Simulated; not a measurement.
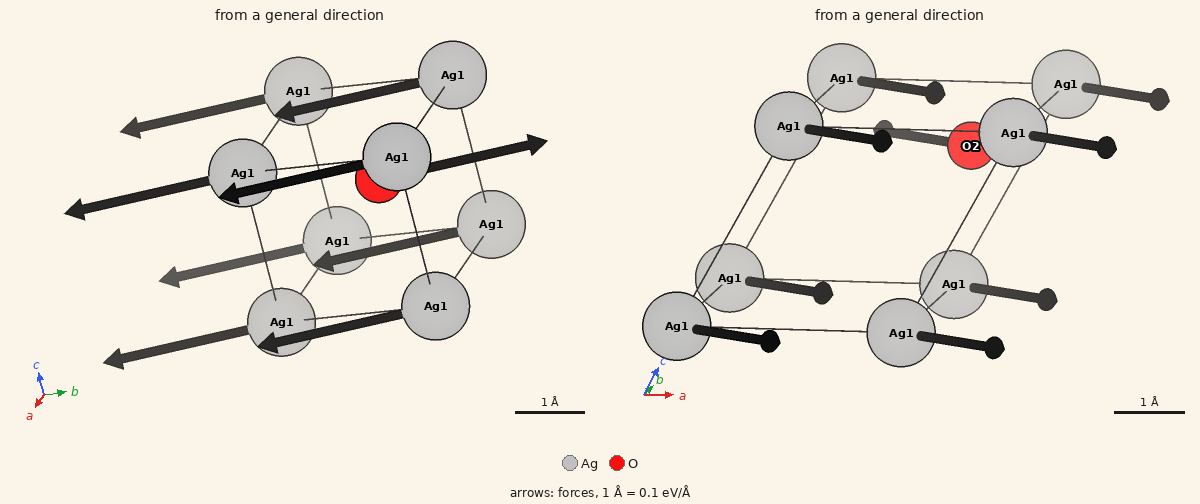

Spheres-only drawing of the structure, looking from two general directions. Lines trace the edges of the simulation cell. The arrows are the computed forces on the atoms.

System: AgO. Results below were computed with DFT PBEsol, scalar-relativistic, plane waves, PAW; the settings were plane-wave cutoff 420 eV, an 18×18×18 mesh of k-points, Gaussian smearing of 0.15 eV, no spin polarisation.

### Is this an equilibrium geometry?

No. The atoms still feel forces of up to about 0.22 eV/Å, far above a usual threshold of 0.01 to 0.03 eV/Å.

### On which atom is the force largest?

Ag1 and O2, about 0.22 eV/Å.

It goes back to a structure as deposited in the Crystallography Open Database. The cell was then strained or its atoms displaced on purpose. It was run through an electronic-structure code as a DFT input.

Time and hardware: the PBEsol single point behind this (2 atoms in its input) needed 90 s of wall time on one thread of Arm Neoverse V1, with a peak memory of 0.95 GiB. The host was shared with other jobs. The program was a development build.
